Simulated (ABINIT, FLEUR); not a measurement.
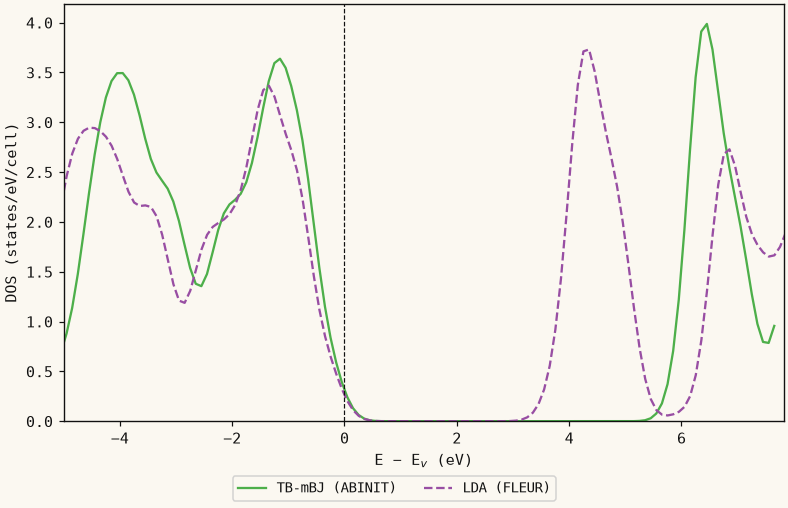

Total densities of states of fluorite-type HfO₂, space group Fm-3m (No. 225), 3 atoms in the primitive cell (cubic a = 5.115 Å), by two methods on the same cell. The DOS curves are built from the levels of the k mesh with Gaussians 0.55 eV wide, which also blur the band edges; ripples of that width can come from the mesh. Each is counted from its own valence-band top.

Question: How do the methods compare?

Answer: TB-mBJ (ABINIT) gives a gap of 5.80 eV and LDA (FLEUR) gives a gap of 3.50 eV. No single filled peak stands out in both curves.

Settings. TB-mBJ (ABINIT): JTH PAW LDA v2.0, no spin polarisation, no spin-orbit coupling, 9×9×9 k mesh, 762 eV cutoff, Fermi-Dirac smearing of 0.05 eV (ABINIT 10.8.3 (patched build)). LDA (FLEUR): all-electron, no spin polarisation, no spin-orbit coupling, 9×9×9 k mesh, Fermi-Dirac smearing of 0.05 eV (FLEUR MaX-R8.1 (later development tree)).

Gaps are the smallest over all k points computed. The two runs differ in program as well. Spin-orbit coupling is left out, which matters for Hf. The usual form of HfO2 is monoclinic (baddeleyite). TB-mBJ (ABINIT): the constant c of TB-mBJ comes from the pseudo density here, which moves gaps by up to 0.3 eV between sets of potentials. TB-mBJ (ABINIT): the PAW data sets were made with another functional. LDA (FLEUR): the mesh misses the band edges, which the band path finds closer together. LDA, GGA and most meta-GGA functionals understate gaps.

Wall times with 3 atoms in the input: TB-mBJ band structure in ABINIT, 12 min on one thread, on Arm Neoverse V1. The times give a sense of scale. The hosts were shared, so the times are rough.
